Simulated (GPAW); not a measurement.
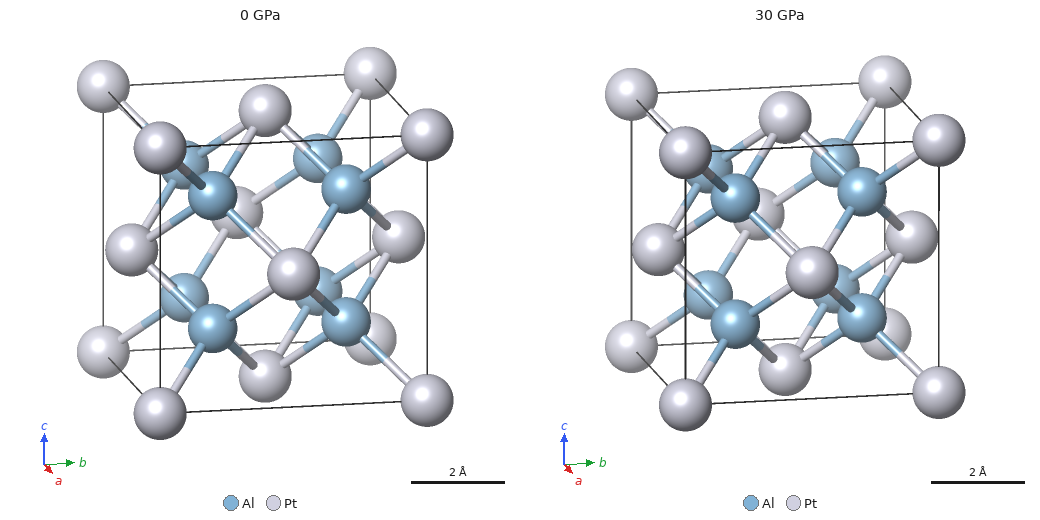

Al₂Pt, fluorite (CaF₂ type), space group Fm-3m (No. 225), relaxed (cell and atoms) under a series of hydrostatic pressures; the conventional cell is drawn at the lowest and the highest, to one scale (sticks follow a distance rule). The start was a structure as deposited in the Crystallography Open Database.

Alike in all runs: GPAW 26.7.0; functional PBEsol; potentials PAW data sets generated in the run's folder for this functional; cutoff 600 eV; k mesh 8 × 8 × 8 on the run's cell of 3 atoms; occupations fermi-dirac, width 0.05 eV; no spin polarisation; no spin-orbit coupling.

| pressure (GPa) | volume (Å³/atom) | a (Å) |
| --- | --- | --- |
| 0.0 | 17.142 | 5.903 |
| 2.0 | 16.898 | 5.875 |
| 5.0 | 16.575 | 5.837 |
| 10.0 | ? | ? |
| 19.8 | 15.322 | 5.686 |
| 30.0 | 14.682 | 5.606 |

> Fit a third-order Birch-Murnaghan equation to the rows given and use it to fill in the volume that is left out.

The fit gives V0 = 17.14 Å³/atom, B0 = 139 GPa and B0′ = 4.3, which puts the volume at 10.0 GPa at 16.10 Å³/atom. The run gave volume 16.097 Å³/atom; a 5.781 Å.

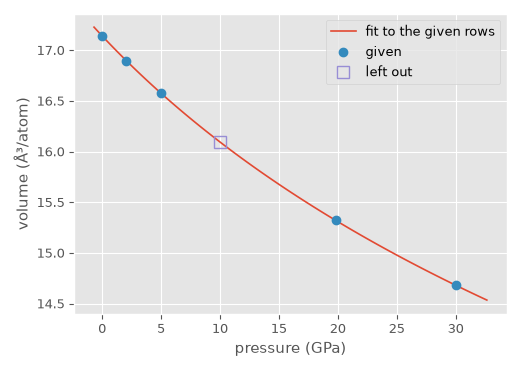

Volume against pressure, with the fit. The structure was kept in its own symmetry, so a change to another phase within this range wouldn't be seen.

Caveat: later steps reuse the first step's grids; spin-orbit coupling is left out, which matters for Pt, if less for volumes and forces than for levels.

Run times: 6 timed runs behind this (PBEsol cell relaxation; inputs of 3 atoms) took 46 to 78 s of wall time each (median 63 s), on one thread of Intel Xeon Platinum 8488C (Sapphire Rapids). The hosts were shared, so the times are rough.
